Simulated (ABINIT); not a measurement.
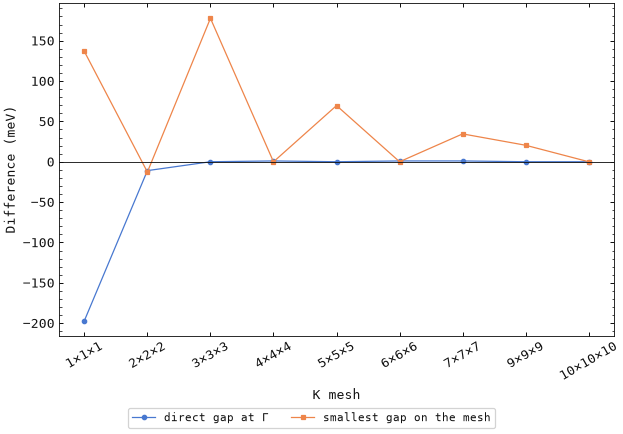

Gaps of fluorite-type SrCl2, space group Fm-3m (No. 225), 3 atoms in the primitive cell (cubic a = 6.977 Å) as the k mesh is raised, all else fixed. The plot shows differences from the last run, and for the smallest gap from the finest mesh that holds both band edges. Method: BLYP, PseudoDojo NC SR PBE v0.5 stringent, no spin polarisation, no spin-orbit coupling, 871 eV cutoff (ABINIT 10.8.3 (patched build)).

Question: Which k mesh is enough for 10 meV?

Answer: The direct gap at Γ starts −197 meV from the last run and stays within 10 meV of it from 3×3×3 on. The smallest gap needs the band edges (X and Γ) on the mesh. The meshes that have them give 5.357 eV (2×2×2), 5.370 eV (4×4×4), 5.370 eV (6×6×6) and 5.370 eV (10×10×10), the last being the best value; the others give 5.507 eV (1×1×1), 5.548 eV (3×3×3), 5.440 eV (5×5×5), 5.405 eV (7×7×7) and 5.391 eV (9×9×9).

| k mesh | direct gap at Γ (eV) | smallest gap on the mesh (eV) |
| --- | --- | --- |
| 1×1×1 | 5.506 | 5.507 |
| 2×2×2 | 5.692 | 5.357 |
| 3×3×3 | 5.703 | 5.548 |
| 4×4×4 | 5.704 | 5.370 |
| 5×5×5 | 5.703 | 5.440 |
| 6×6×6 | 5.704 | 5.370 |
| 7×7×7 | 5.704 | 5.405 |
| 9×9×9 | 5.703 | 5.391 |
| 10×10×10 | 5.703 | 5.370 |

The potentials were made for another functional. LDA, GGA and most meta-GGA functionals understate gaps.

Time and hardware: 9 timed runs behind this (BLYP single point; inputs of 3 atoms) took 2.5 to 74 s of wall time each (median 16 s), on one thread of Intel Xeon 6975P-C (Granite Rapids). Launch command: `abinit run.abi > log 2>&1`. The hosts were shared, so the times are rough.
